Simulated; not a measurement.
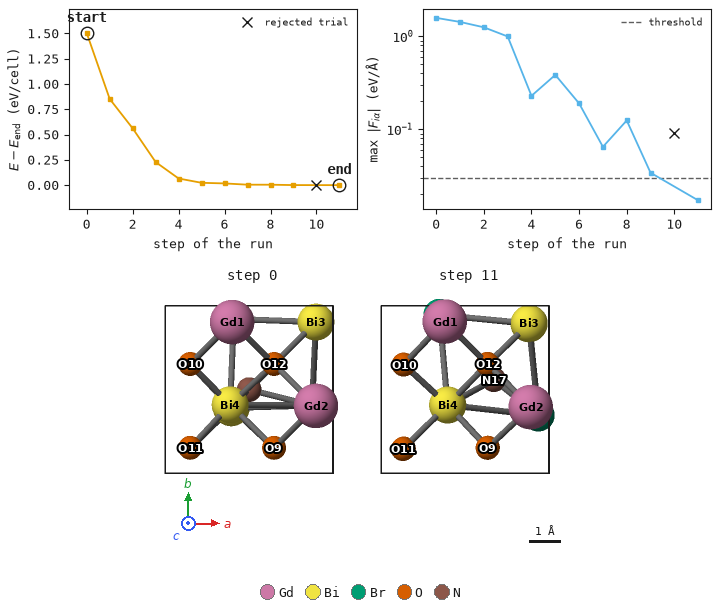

First and last geometry of a relaxation of a defect cell of composition Gd$_{2}$Bi$_{4}$Br$_{2}$NO$_{8}$, with the history of the run. The picture is a ball-and-stick view of the cell of the calculation (origin shifted), seen along the c axis.

Atoms near the defect were shaken at random by about 0.05 Å in each direction, so part of the fall in energy undoes that.

Theory: DFT PBEsol, scalar-relativistic, plane waves, PAW.

Input
```yaml
crystal:
  lattice:
    - [-3.8860022042, 3.8860022042, 0.0]
    - [-3.8860022042, -3.8860022042, 0.0]
    - [0.0, 0.0, 9.1292525695]
  atoms:
    - { symbol: Gd, position: [0.0, 0.0, 0.0], spin: 7.5 }
    - { symbol: Gd, position: [0.5, 0.5, 0.0], spin: 7.5 }
    - { symbol: Bi, position: [0.5, 1.0, 0.7261675067] }
    - { symbol: Bi, position: [-0.0118965576, 0.5066034735, 0.7240939534] }
    - { symbol: Bi, position: [0.5, 1.0, 0.2738324933] }
    - { symbol: Bi, position: [-0.0052714522, 0.4884126932, 0.2735332766] }
    - { symbol: Br, position: [0.0101085592, 1.0183806228, 0.5115324328] }
    - { symbol: Br, position: [0.4766564765, 0.502272719, 0.5020192894] }
    - { symbol: O, position: [0.25, 0.25, 0.8468426849] }
    - { symbol: O, position: [0.75, 0.75, 0.8468426849] }
    - { symbol: O, position: [0.75, 0.25, 0.8468426849] }
    - { symbol: O, position: [0.25, 0.75, 0.8468426849] }
    - { symbol: O, position: [0.25, 0.25, 0.1531573151] }
    - { symbol: O, position: [0.75, 0.75, 0.1531573151] }
    - { symbol: O, position: [0.75, 0.25, 0.1531573151] }
    - { symbol: O, position: [0.25, 0.75, 0.1531573151] }
    - { symbol: "N", position: [0.1016782209, 0.5972123249, 0.4958893829] }
  host:
    lattice:
      - [3.8860022042, 0.0, 0.0]
      - [0.0, 3.8860022042, 0.0]
      - [0.0, 0.0, 9.1292525695]
    atoms:
      - { symbol: Gd, position: [0.0, 0.0, 0.0] }
      - { symbol: Bi, position: [0.5, 0.5, 0.7261675067] }
      - { symbol: Bi, position: [0.5, 0.5, 0.2738324933] }
      - { symbol: Br, position: [0.0, 0.0, 0.5] }
      - { symbol: O, position: [0.5, 0.0, 0.8468426849] }
      - { symbol: O, position: [0.0, 0.5, 0.8468426849] }
      - { symbol: O, position: [0.5, 0.0, 0.1531573151] }
      - { symbol: O, position: [0.0, 0.5, 0.1531573151] }
basis:
  ecutwfc: 420
  xc_grid: 2
kpoints:
  mp_grid: { grid: [3, 3, 2], shift: [0.0, 0.0, 0.5] }
hamiltonian:
  xc: pbesol
scf:
  occupations: { method: gaussian, width: 0.02 }
  lower_state_search: "off"
output:
  forces: true
  stress: false
  eigenvalues: true
  populations: true
  hubbard: { sites: [{ species: Gd, l: f }] }
  charged_corrections: { defect_position: [0.09375, 0.59375, 0.5] }
magnetization:
  spin_polarized: true
relax:
  adjacent_minimum: "off"
  f_tol: 0.03
  max_steps: 40
```

Run as
```bash
dft run input.yaml --threads 8 --pin off --max-ram 14336MiB --backend cpu --events-out ev --progress --plain --runs-dir out
```

Did the run converge, and what did it change?

It converged. The energy falls by 1.504 eV per cell of the calculation in 10 accepted moves (11 points after the start). The largest force component goes from 1.6 to 0.017 eV/Å. The line search rejected the trial step at point 10 of the run, counted from 0. The atom that moves furthest is N17 (1.00 Å along [3 1 0]). Largest moves by element: N 1.00 Å, Br 0.47 Å, O 0.12 Å, Bi 0.12 Å, Gd 0.11 Å. The lattice vectors keep their values. Some distances before and after: Br7–Br8 3.959 → 3.158 Å, Bi4–N17 2.231 → 2.771 Å, Bi6–N17 2.196 → 2.609 Å, Br7–N17 2.373 → 2.771 Å. Bond angles that change, for instance: O16–Bi6–N17 96.2° → 81.8°, O13–Bi6–N17 116.8° → 103.1°, O15–Bi6–N17 142.8° → 156.4°. Cost: 110 s on 8 threads of Intel(R) Xeon(R) Platinum 8259CL CPU @ 2.50GHz (Skylake/Cascade Lake), with other jobs on the host, peak memory 1.6 GiB.

Limits of the set-up: the periodic images lie only 5.5 Å apart, so the values are limited by the cell's size.
